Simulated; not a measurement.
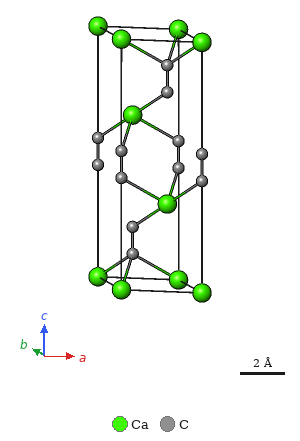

Lattice vibrations of solid CaC$_{2}$, space group R-3m (No. 166), at the zone centre. The picture is a ball-and-stick view of the conventional cell (3 times the calculation's cell), seen slightly off an axis. Lengths and directions refer to the drawn axes.

Level of theory: DFT LDA, scalar-relativistic, plane waves, PAW.

The input:
```yaml
crystal:
  lattice:
    - [1.8851419749, 1.0883872267, 3.8525102133]
    - [-1.8851419749, 1.0883872267, 3.8525102133]
    - [0.0, -2.1767744534, 3.8525102133]
  atoms:
    - { symbol: Ca, position: [0.0, 0.0, 0.0] }
    - { symbol: C, position: [0.5538702844, 0.5538702844, 0.5538702844] }
    - { symbol: C, position: [0.4461297156, 0.4461297156, 0.4461297156] }
basis:
  ecutwfc: 420
kpoints:
  mp_grid: { grid: [9, 9, 9] }
hamiltonian:
  xc: lda
scf:
  occupations: { method: fixed }
output:
  eigenvalues: true
phonons:
  method: dfpt
  dielectric: true
  rigid_motions: translations
  eigenvectors: true
```

Frequencies are those without the non-analytic (LO–TO) term.

### Give the spectrum at this point.

The calculation's cell holds 3 atoms, so there are 6 optical modes, in 4 levels. The optical modes span A₂u + E_g + E_u + A₁g. No level is unstable.

```
level  symmetry  frequency (cm⁻¹)         activity
    1       A₂u               243  infrared-active
    2       E_g               267     Raman-active
    3       E_u               291  infrared-active
    4       A₁g              1934     Raman-active
```

The displacement patterns (one member of each degenerate set):

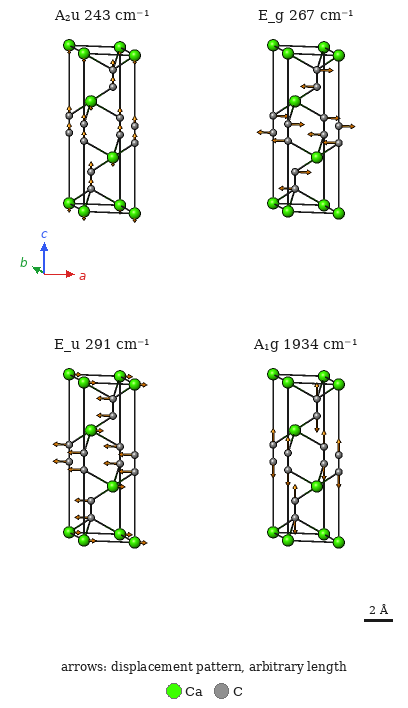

Run time: the LDA phonon run behind this took 49 s of wall time on one thread (processor not recorded). The program was a development build.
